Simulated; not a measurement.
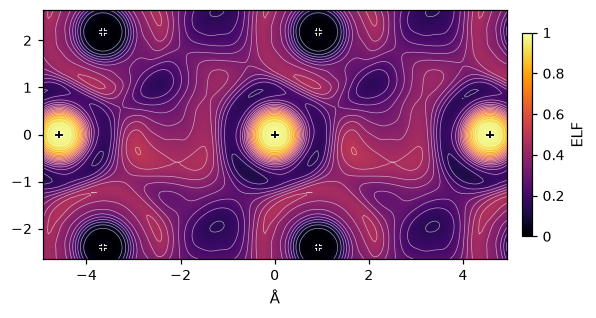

The electron localisation function on a plane through atoms (crosses mark nuclei in the plane).

These are results of an electronic-structure code, DFT r2SCAN, scalar-relativistic, plane waves, PAW, not measurements.

Candidates:
A. HfN, a = 3.14 Å, b = 3.14 Å, c = 5.43 Å, α = 90.00°, β = 90.00°, γ = 120.00°. Space group P6₃/mmc; a cell that goes back to a database of computed crystals (as listed there, or changed since), not necessarily the ambient phase.
B. CoGe, a = 4.58 Å, b = 4.58 Å, c = 4.58 Å, α = 90.00°, β = 90.00°, γ = 90.00°. Space group P2₁3; a cell that goes back to a database of computed crystals (as listed there, or changed since), not necessarily the ambient phase; the program warned that a starting moment wasn't kept; spin-polarised, but the moments vanished.

> Which candidate gave the map?

Candidate B: CoGe on the (100) plane of the conventional cell, which holds Co and Ge. Co–Ge (2.37 Å): the ELF is about 0.40 at the midpoint. Co–Ge (2.58 Å): the ELF is about 0.40 at the midpoint.

Of two timed runs behind this (r2SCAN cell relaxation; inputs of 4 to 8 atoms), the shorter took 97 s of wall time and the longer 6.3 min, on 1 to 2 threads of Intel Xeon Platinum 8375C (Ice Lake) or Intel Xeon Platinum 8488C (Sapphire Rapids). The hosts were shared with other jobs. The program was a development build.
